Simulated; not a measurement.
```cif
data_structure
_symmetry_space_group_name_H-M 'P 1'
_symmetry_Int_Tables_number 1
_cell_length_a 12.7523
_cell_length_b 3.4107
_cell_length_c 5.8986
_cell_angle_alpha 90.000
_cell_angle_beta 117.435
_cell_angle_gamma 90.000
_cell_volume 227.70
loop_
_atom_site_label
_atom_site_type_symbol
_atom_site_fract_x
_atom_site_fract_y
_atom_site_fract_z
_atom_site_occupancy
Ti1 Ti 0.25703 0.00000 0.26366 1
Ti2 Ti 0.75703 0.50000 0.26366 1
Ti3 Ti 0.24297 0.50000 0.73634 1
Ti4 Ti 0.74297 0.00000 0.73634 1
Ni1 Ni 0.00000 0.00000 0.00000 1
Ni2 Ni 0.50000 0.50000 0.00000 1
S1 S 0.12007 0.00000 0.44770 1
S2 S 0.62007 0.50000 0.44770 1
S3 S 0.37993 0.50000 0.55230 1
S4 S 0.87993 0.00000 0.55230 1
S5 S 0.37589 0.00000 0.03814 1
S6 S 0.87589 0.50000 0.03814 1
S7 S 0.12411 0.50000 0.96186 1
S8 S 0.62411 0.00000 0.96186 1
```

Space group C2/m; spin-polarised. Net moment 0.1 μB in the 7-atom cell of the calculation; not all magnetic orders were tried. The cell comes from a database of computed structures, not from a measurement.

All numbers below come from DFT PBE, scalar-relativistic, plane waves, PAW.

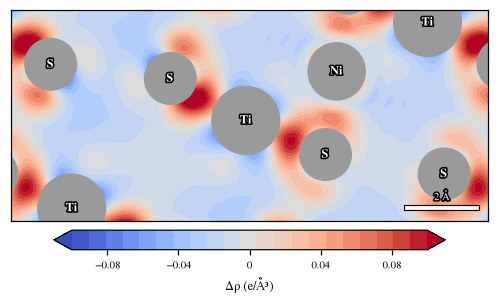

Ti2NiS4. Deformation density (self-consistent density less superposed neutral spherical atoms): a map on the (010) plane of the conventional cell, with grey discs over the atomic cores. Cores are masked to 1.0 Å (Ti), 0.8 Å (Ni) and 0.7 Å (S).

The plotted fields are those of the smooth pseudo-waves, so they aren't physical inside the PAW spheres.

Question: Where does charge go when the atoms form this crystal?

Answer: Ni–S (2.36 Å): Δρ is +0.05 e/Å³ at the midpoint.
S–Ti (2.41 Å): Δρ is +0.1 e/Å³ at the midpoint.
Ni–Ti (2.91 Å): Δρ is −0.006 e/Å³ at the midpoint.
Ti–Ti (3.34 Å): Δρ is about zero at the midpoint (this contact isn't in the plane drawn).
Over the whole cell, outside the masked cores, the largest gain, 0.12 e/Å³, lies 0.9 Å from a sulfur nucleus and 1.5 Å from a titanium one, and the largest loss lies at the edge of the masked cores of Ti and S.
The rearranged charge, half the integral of |Δρ|, is about 0.19 e an atom.
Bader charges: Ti +1.64, Ni +0.55 and S −0.96 e.

Run time: 3 min on 2 threads of Arm Neoverse N1 (shared host), peak memory 0.94 GiB.
